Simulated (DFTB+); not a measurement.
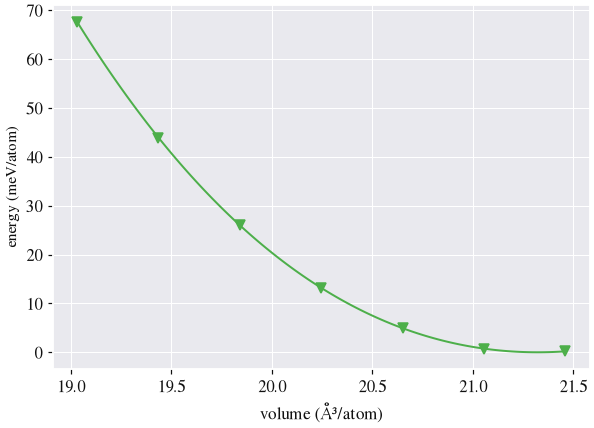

The figure shows the energy against volume.

Method: tight-binding or semiempirical theory, no spin polarisation; energies at scaled volumes of the given cell, shape and fractions fixed, counted from the fit's minimum, third-order Birch-Murnaghan fit (DFTB+ 25.1). Level: GFN1-xTB.

**For which of these solids was it computed?**
A. Bi, R-3m (No. 166)
B. Ta, Im-3m (No. 229)
C. AlP, F-43m (No. 216)
D. WS₂, R3m (No. 160)

C, AlP: energy from 0.19 meV/atom to 67.69 meV/atom, V0 21.32 Å³/atom, B0 69.9 GPa. The others give: WS₂, energy from 0.43 meV/atom to 70.60 meV/atom, V0 18.23 Å³/atom, B0 151 GPa; Bi, energy from 0.03 meV/atom to 43.32 meV/atom, V0 34.43 Å³/atom, B0 73.3 GPa; Ta, energy from 0 meV/atom to 130 meV/atom, V0 19.04 Å³/atom, B0 133 GPa.

For AlP, limits of the calculation: older periodic electrostatics.

For Bi, limits of the calculation: coarse k mesh; older periodic electrostatics; spin-orbit coupling left out, heavy elements; the atomic fractions, and in a volume scan the shape, are frozen while scaling, which makes layered, chain and framework solids too stiff.

For Ta, limits of the calculation: coarse k mesh; the fit and the printed pressures may not fully agree, or the minimum may lie near the end of the range; older periodic electrostatics.

For WS₂, limits of the calculation: older periodic electrostatics; the atomic fractions, and in a volume scan the shape, are frozen while scaling, which makes layered, chain and framework solids too stiff.

Cost: 32 timed runs behind this took 0.05 to 84 s of wall time each (median 7.5 s), on one thread of AMD EPYC 7R43 (Zen 3) or Intel Xeon 6975P-C (Granite Rapids). Launch command: `dftb+ > dftb.out`. The hosts were shared with other jobs.
